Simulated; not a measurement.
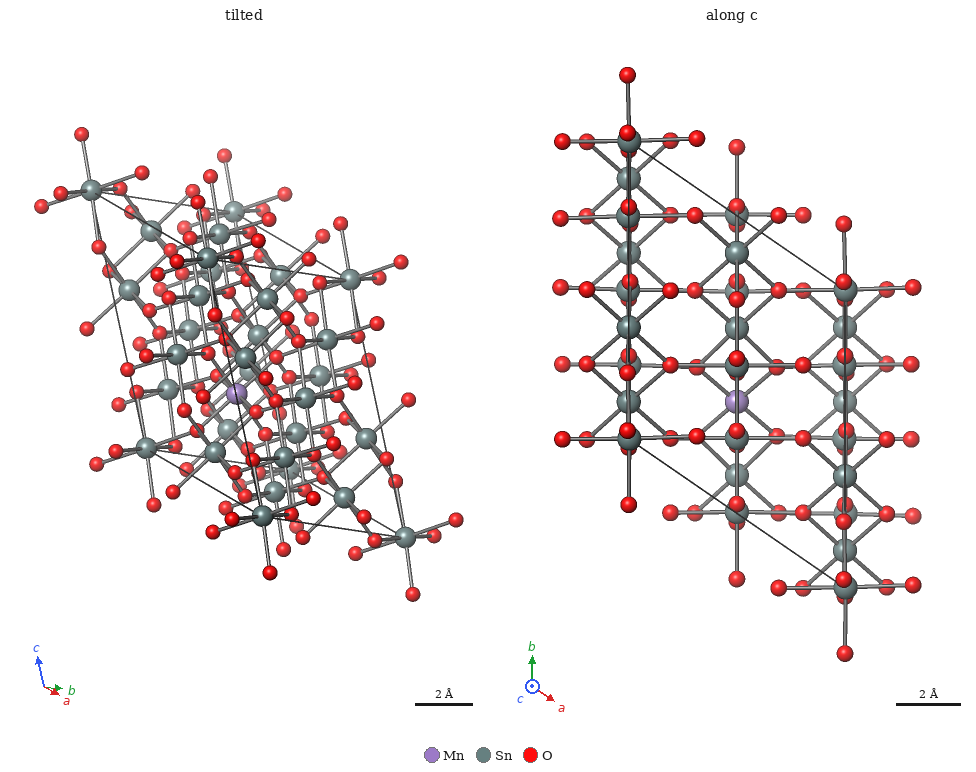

A ball-and-stick rendering, viewed slightly off an axis and along the c axis. The wireframe shows the simulation cell. Some atoms of the next cells are drawn as well. Cell: a = 9.410 Å, b = 9.410 Å, c = 9.410 Å, α = 93.02°, β = 118.27°, γ = 118.27°.

Caption:

The structure is one of MnSn₁₅O₃₂. The symmetry is that of Fmmm (No. 69), on a face-centred orthorhombic lattice. Cell content: 1 Mn, 15 Sn, 32 O, that is 1 formula unit. About every Mn there are six O in a distorted octahedral arrangement at about 2.0 Å. The coordination shell of Sn holds six O in a distorted octahedral arrangement at about 2.1 Å. Within bonding distance, the neighbour counts come to O 3. The bonds build a three-dimensional framework.

The structure comes from a structure listed in the Materials Project, repeated into a supercell with a point defect put in. The atoms were relaxed in a fixed cell with DFT PBE, scalar-relativistic, plane waves, PAW.

Timing: a run of the PBE relaxation behind this (48 atoms in its input) took 7 min of wall time on 4 threads of Arm Neoverse N1, with a peak memory of 3 GiB. The host was shared, and the program was a development build.
